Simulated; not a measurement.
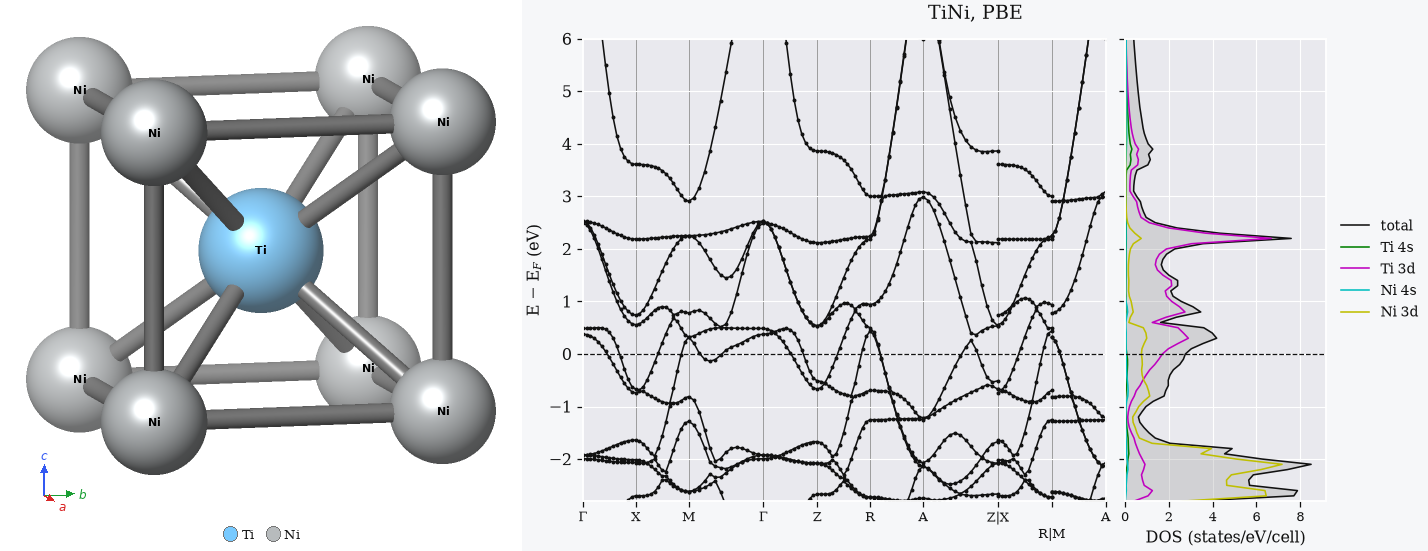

Band structure and density of states of TiNi, space group P4/mmm, 2 atoms in the cell, beside the structure. Level of theory: DFT PBE, scalar-relativistic, plane waves, PAW, no spin polarisation, 16×16×12 k mesh, 420 eV cutoff. Energies are counted from the Fermi level. The partial curves are projected on Löwdin-orthogonalised atomic shells.

A metal: 2 bands cross the Fermi level along this path. Bands cross the Fermi level on every line of the path. At R the nearest levels lie 0.69 eV below and 0.44 eV above the Fermi level. The density of states at the Fermi level is about 2.9 per eV and cell (mean within 0.25 eV), or 1.5 per atom.

The run has no spin polarisation, so a magnetic state may lie lower.

The PBE single point behind this (2 atoms in its input) took 26 s on one thread (processor not recorded). The program was a development build.
